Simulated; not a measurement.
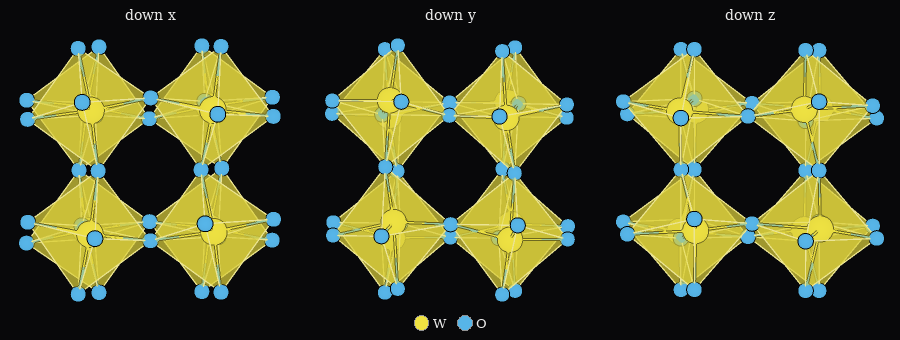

Blocks of 2 × 2 × 2 octahedra, seen down the three pseudocubic axes x, y and z (centre-to-centre directions).

WO3: the geometry relaxed with the program, DFT LDA, scalar-relativistic, plane waves, PAW.

Question: Which atoms centre the octahedra, which link them, and which fill the cavities?

Answer: W at the centres, O at the shared corners, nothing in the cavities: a perovskite-type framework of corner-sharing octahedra with the large cavities empty (ReO3 type).

Question: Which views show in-phase and which out-of-phase tilting?

Answer: About x: out of phase, 9.2°; about y: out of phase, 6.1°; about z: out of phase, 6.1°. Glazer symbol a-b-b- (angles are the components of the best-fitting rigid rotation, averaged over the octahedra).

Question: What are the W–O–W angles?

Answer: W–O–W angles along x: 163.0°; along y: 154.6 to 161.7°; along z: 154.6 to 161.7°.

The LDA cell relaxation behind this (16 atoms in its input) took 4.5 min on 4 threads of Intel Xeon 6975P-C (Granite Rapids), with a peak memory of 1.2 GiB. The host was shared, and the program was a development build.
